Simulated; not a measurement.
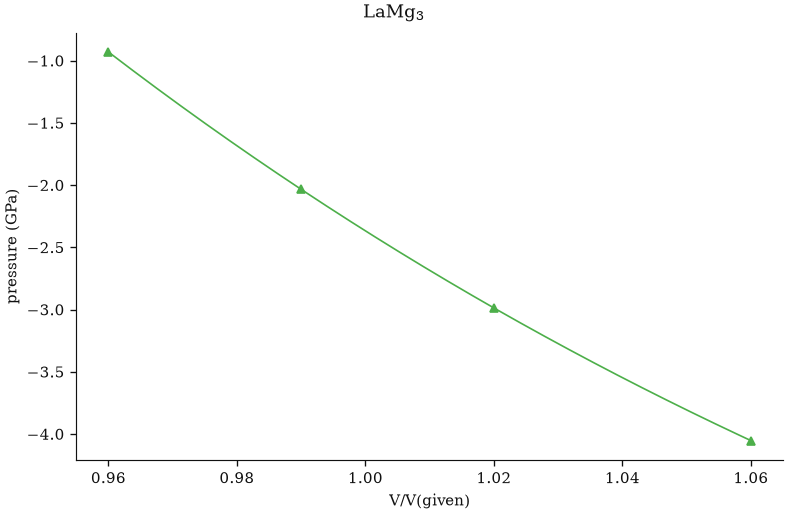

The plot gives the computed pressure against V/V(given) for LaMg₃, space group Fm-3m (No. 225).

Cell as given: a = 5.298 Å, b = 5.298 Å, c = 5.298 Å, α = 60.00°, β = 60.00°, γ = 60.00°; 4 atoms.

How it was computed, with an electronic-structure code: periodic Kohn-Sham DFT of a crystal at fixed atoms, scaled to the stated factor times the given cell; pressure positive in compression. Level: LDA.

- method: all-electron PAW
- relativity: scalar
- k mesh: 9×9×9
- occupations: Fermi–Dirac
- smearing width: 0.03 eV
- nucleus: Gaussian

V(given) is 26.29 Å³/atom.

Question: How does the pressure vary with V/V(given)?

Answer: It falls from −0.930 GPa at V/V(given) 0.96 to −4.053 GPa at 1.06.

Limits of the calculation: no spin-orbit coupling on heavy atoms; the volumes run don't bracket the minimum of the energy, so any equilibrium value is extrapolated.

Cost: 4 timed runs behind this (inputs of 4 atoms) took 14 to 19 s of wall time each, on one thread of AMD EPYC 7R43 (Zen 3). The hosts were shared with other jobs. The program was a development build.
